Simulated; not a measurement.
## Band-structure calculation, with input and output: Pt

The run: band-structure calculation of Pt (Fm-3m, 1 atom in the cell). Method and program: DFT PBEsol, scalar-relativistic, plane waves, PAW, no spin polarisation.

The structure derives from an entry of the Crystallography Open Database. Figures and captions count atoms from 1; the log counts them from 0 in places.

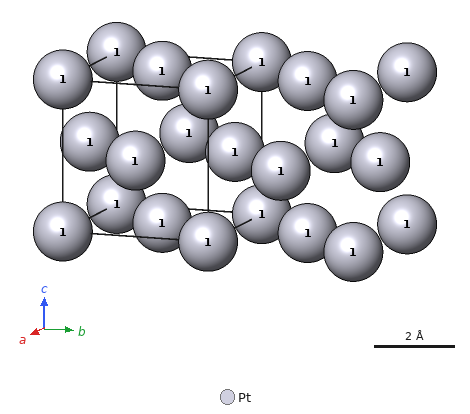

Figure 1. The structure (spheres-only view of the cell 4 times as large as that of the calculation, set on its symmetry axes, repeated 1 × 2 × 1, seen slightly off an axis; atoms are numbered from 1 in the order of the input).

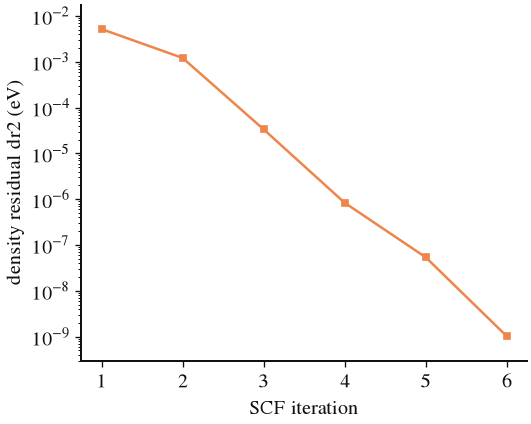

Figure 2. Convergence of the self-consistent field: density residual dr2 against the SCF iteration. The residual falls at every step.

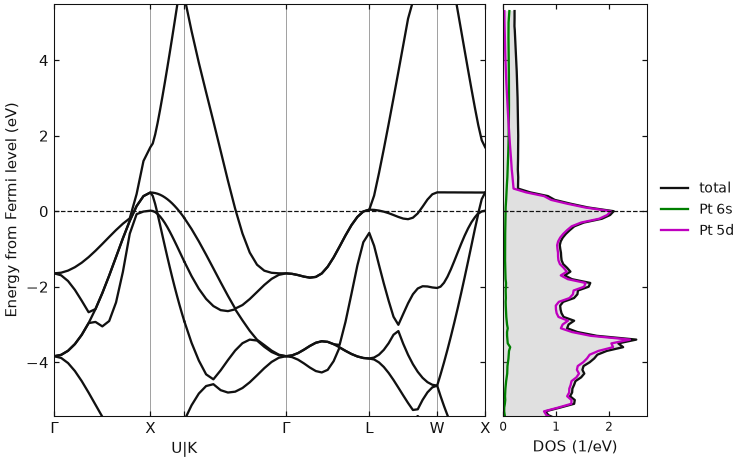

Figure 3. Band structure along Γ–X–U|K–Γ–L–W–X and density of states (projected on Löwdin-orthogonalised atomic shells), with energies from the Fermi level. Bands cross the Fermi level: a metal at this level of theory.

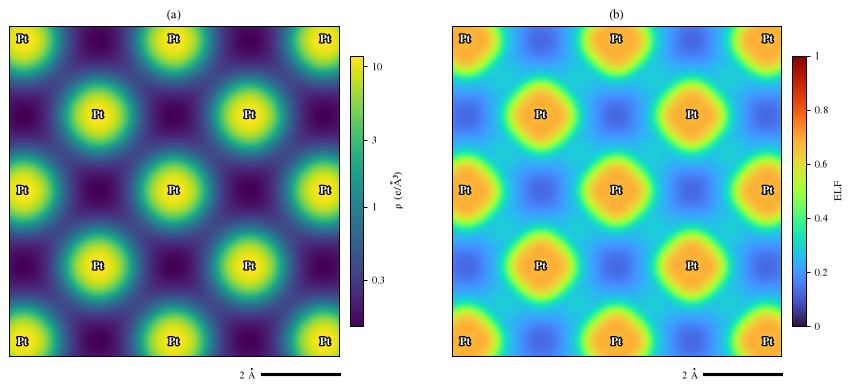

Figure 4. (a) valence pseudo-density; (b) ELF on the (100) plane of the conventional cell. Pt–Pt (2.77 Å): the density is about 0.38 e/Å³ at the midpoint; the ELF is about 0.30 at the midpoint; no localised pair between them. Away from the nuclei the density in this plane falls to 0.14 e/Å³ at its lowest. The strong features right at Pt lie inside the PAW spheres (semicore, d or f shells) and say nothing about bonding. In a PAW calculation such maps are meaningful between the atoms, not at the nuclei.

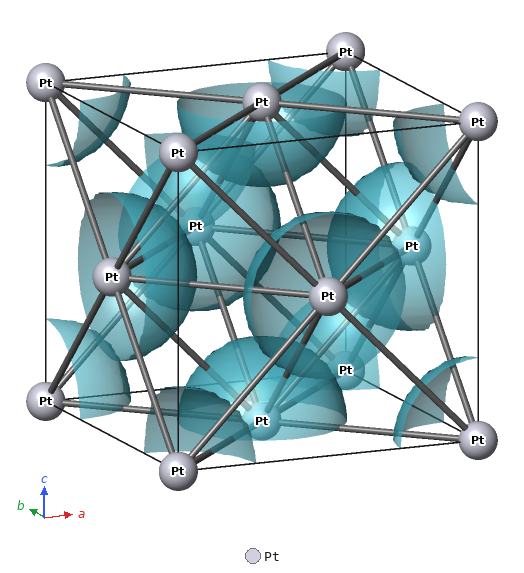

Figure 5. Isosurface of the valence pseudo-density at 0.8 e/Å³ (cyan), seen slightly off an axis. Sticks mark near contacts. The outline is the cell set on symmetry axes. At this value the density breaks into separate islands; it holds about 75 % of the electrons treated as valence (semicore included). It is pinched off along the Pt–Pt (2.77 Å) contacts. On the grid the lowest density along these lines, outside the cores, is 0.38 e/Å³ (Pt–Pt, 2.77 Å).

The input that produced these results follows, with the program's output.

### The input
```yaml
crystal:
  lattice:
    - [0.0, 1.9590400275, 1.9590400275]
    - [1.9590400275, 0.0, 1.9590400275]
    - [1.9590400275, 1.9590400275, 0.0]
  atoms:
    - { symbol: Pt, position: [0.0, 0.0, 0.0] }
basis:
  ecutwfc: 420
kpoints:
  mp_grid: { grid: [18, 18, 18] }
  band_path:
    path:
      - [[0.0, 0.0, 0.0], [0.5, 0.0, 0.5], [0.625, 0.25, 0.625]]
      - [[0.375, 0.375, 0.75], [0.0, 0.0, 0.0], [0.5, 0.5, 0.5], [0.5, 0.25, 0.75], [0.5, 0.0, 0.5]]
    npoints: 14
hamiltonian:
  xc: pbesol
scf:
  occupations: { method: gaussian, width: 0.1 }
  n_extra_bands: 6
output:
  forces: true
  stress: true
  eigenvalues: true
  populations: true
  dos: { projected: true, de: 0.02, nscf_kmesh: { grid: [27, 27, 27] } }
  bader: true
  write_density: true
  write_potential: true
  elf: true
  volumetric_format: npy
```

Launch command:
```bash
dft run input.yaml --threads 1 --pin off --max-ram 2560MiB --backend cpu --events-out ev --progress --plain --runs-dir out
```

### Output
```
scf.n_extra_bands = 6 over 9 filled bands (N_el = 18.0): the run solves 15 bands
Engine: dft, aarch64-unknown-linux-gnu
Pseudopotentials: kind: paw
Pseudopotential: Pt, paw, valence charge 18, recommended cutoff 420 eV (normal), Pt.paw
Functional definition: PBEsol
  exchange = pbesol_x
  correlation = pbesol_c
Crystal: 1 atoms, lattice volume = 15.037 Å³
Basis set: ecut = 420 eV, 283 PW (Γ), exchange–correlation on 40×40×40 points (8 copies of the dense FFT grid, shifted against one another)
Bands: 15, of which v1, the nominal top of the filled ones, is band 9 counted from 1 (8 counted from 0)
Symmetry: 48 space group operations
Space group: Fm-3m (ITA 225), of the structure as read, at distance tolerance 2.5e-5 Å
k-points: 195 of 5832
Non-local potential: Pt, projectors of the file, l = 0: 3, l = 1: 2, l = 2: 2, l = 3: 1
PAW form: soft (Blöchl's): semilocal exchange-correlation on the pseudo side does not see the compensation charge
PAW frozen core: Pt, regenerated for the run's functional, and the local potential with it (the file was generated under x = pbe(κ = 0.804, μ = 0.2195149727645171), c = pbe(β = 0.06672455060314922))
PAW one-centre angular grid: Pt, 590 points (default); XC on 64 Gauss nodes
Initial density: superposition of atomic densities (neutral atoms: chi_scale 0, normalization atom), corrected by the library's trained network
Initial wavefunctions: pseudopotential atomic-orbital guess
Functional: x = pbesol(κ = 0.804, μ = 0.12345679012345678), c = pbesol(β = 0.046)
SCF iter   1: F=—  HF=-12383.823529 eV  |F-HF|=—  |Δ(HF+E_count)|=         —  Δρ=6.65e-3  dr2=5.15e-3  ethr=1.77e-3  ⟨swp⟩=5.0  Hψ=15597  notcnv=0  defer=16
preconditioner: auto → none  [metal: Δε(μ)=0.005 eV  Ē_g=18.190 eV  σ=0.100 eV  W_gap=0.03  n_scr=8 (ndim 8)  ℏωp=30.3 eV  f_vac=0.000  D(μ)=2.11/eV (n_scr^D=26)  sad-step TF]
SCF iter   2: F=—  HF=-12383.821812 eV  |F-HF|=—  |Δ(HF+E_count)|=   1.72e-3  Δρ=3.28e-3  dr2=1.21e-3  ethr=2.86e-5  ⟨swp⟩=1.2  Hψ=4615  notcnv=0  defer=19
SCF iter   3: F=—  HF=-12383.821530 eV  |F-HF|=—  |Δ(HF+E_count)|=   2.82e-4  Δρ=5.30e-4  dr2=3.35e-5  ethr=6.75e-6  ⟨swp⟩=2.0  Hψ=3603  notcnv=0  defer=19
SCF iter   4: F=—  HF=-12383.821529 eV  |F-HF|=—  |Δ(HF+E_count)|=   1.02e-6  Δρ=1.06e-4  dr2=8.37e-7  ethr=1.86e-7  ⟨swp⟩=2.2  Hψ=3858  notcnv=0  defer=19
iter 5 did not close the SCF: its close was put off for the readings that it lacked (scf_convergence_deferred on its scf_iter line)
SCF iter   5: F=-12383.821529 eV  HF=-12383.821529 eV  |F-HF|=3.37e-8  |Δ(HF+E_count)|=   1.73e-8  Δρ=2.09e-5  dr2=5.42e-8  ethr=4.65e-9  ⟨swp⟩=1.9  Hψ=3514  notcnv=0  defer=19
SCF iter   6: F=-12383.821529 eV  HF=-12383.821529 eV  |F-HF|=6.78e-10  |Δ(HF+E_count)|=   1.24e-8  Δρ=2.65e-6  dr2=1.03e-9  ethr=3.01e-10  ⟨swp⟩=7.6  Hψ=15802  notcnv=0
SCF 1 converged in 6 iterations: F = -12383.821529 eV  dr2 = 1.03e-9
  greatest PAW one-centre occupation: 1.000 electrons in one spin orbital (limit 2), on the Pt atom at site 0 (counted from 0), in its partial waves of l = 0
NSCF: frozen V_eff on 86 k-points
NSCF: frozen V_eff on 560 k-points
SCF converged after 6 iterations
Free energy (F): -12383.821529 eV
Harris-Foulkes:  -12383.821529 eV  (|F-HF|=6.78e-10)
Internal energy: -12383.810927 eV  (E = F + TS)
E sigma→0 (E₀):  -12383.816228 eV
Entropy (-TS):   -0.010602 eV (-10.602 meV/atom)
Fermi energy:    23.321745 eV
--- Per-component energies (eV) ---
  E_band       = -130.485911
  E_kinetic    = 638.049401
  E_local      = -1459.181383  (includes V_loc(G=0)·N_el)
  E_nonlocal   = 202.911350
  E_hartree    = 540.640147
  E_xc         = -260.485680
  E_vxc        = -302.604960  (∫ρ·V_xc dr)
  E_paw        = -9316.301366  (= ΣΔE_a)
  E_vpaw       = -290.942173  (= ΣTr[D̂ρ^β])
  E_aug_tail   = 0.000198  (compensation charges beyond the density's cutoff)
  E_ewald      = -2729.730576
  E_core_change = 0.286981  (= ΣΔE_core)
  E_smearing   = -0.010602  (= −TS)
  E_closure    = 0.000000  (closes the sum)
  Σ components = -12383.821529   (vs F -12383.821529, Δ=0.00e0)
--- Forces (eV/Å), atoms counted from 1 ---
  atom   1  Pt    -0.00000000     0.00000000     0.00000000
  max |Σ_I F_I| component: 3.29e-32 eV/Å
--- Stress (GPa, compression-positive) ---
       -0.007915       0.000000      -0.000000
       -0.000000      -0.007915       0.000000
       -0.000000       0.000000      -0.007915
  P = ⅓ Tr σ = -0.0079 GPa (-0.079 kbar)
--- Band table (eV; the first three rows and the last of 195) ---
  k-point 0: bands = ["-75.2539", "-29.2003", "-29.2003", "-29.2003", "12.9813", "19.4822", "19.4822", "19.4822", "21.6755", "21.6755", "37.8736", "42.8226", "42.8226", "42.8226", "48.0949"]
  k-point 1: bands = ["-75.2528", "-29.2152", "-29.2024", "-29.2024", "13.1067", "19.4253", "19.5326", "19.5326", "21.6468", "21.6468", "38.0683", "42.1547", "43.0131", "43.0131", "48.8374"]
  k-point 2: bands = ["-75.2499", "-29.2578", "-29.2086", "-29.2086", "13.4716", "19.2793", "19.6646", "19.6646", "21.5854", "21.5854", "38.5991", "40.7593", "43.5670", "43.5670", "49.6841"]
  k-point 194: bands = ["-75.2089", "-29.5432", "-29.4957", "-29.3849", "17.5224", "18.2754", "19.1761", "21.3746", "23.8203", "30.4397", "30.8529", "32.2239", "35.3475", "47.2577", "48.2363"]
--- Löwdin populations: 1 site ---
  site symbol       q [e]
     0     Pt     17.8455
  spilling = 0.008586 (of n_electrons = 18.000000)
--- Bader charges: 1 site ---
  site symbol  charge [e]  shift [e]
     0     Pt      0.0000     0.0000
  estimated error of the sums over rays = 5.3e-7 e
```

### File bader_charges.tsv
```
# site	symbol	x_ang	y_ang	z_ang	partial_charge_e	electrons	volume_ang3	relative_density_drop	shared_charge_e	partial_wave_shift_e
# quadrature_error_electrons = 5.3e-7
0	Pt	0.0000	0.0000	0.0000	0.00000	78.00000	15.04	-	0.00000	0.00000
```

### File populations.tsv
```
# site	symbol	l	j	q
# orbitals = lowdin
# n_electrons = 18.000000
# spilling = 0.008586
0	Pt	0_5S	-	1.984190
0	Pt	0_6S	-	0.962613
0	Pt	1_5P	-	5.997608
0	Pt	2_5D	-	8.901050
```

### Results in brief

| quantity | value |
| --- | --- |
| outcome | converged |
| space group (tolerance 0.01 Å) | Fm-3m (225) |
| electrons treated | 18 |
| free energy | −12383.8215 eV |
| Fermi energy | 23.322 eV |
| gap on the k-point mesh | none (metallic) |
| pressure | −0.01 GPa |
| largest force (length of the vector) | under 0.001 eV/Å |
| hardware | 1 thread of Arm Neoverse V2, 24 GiB of memory available, shared host |
| wall time | 8.4 s |
| peak memory | 0.32 GiB |

Spin–orbit coupling is left out, which matters for Pt.
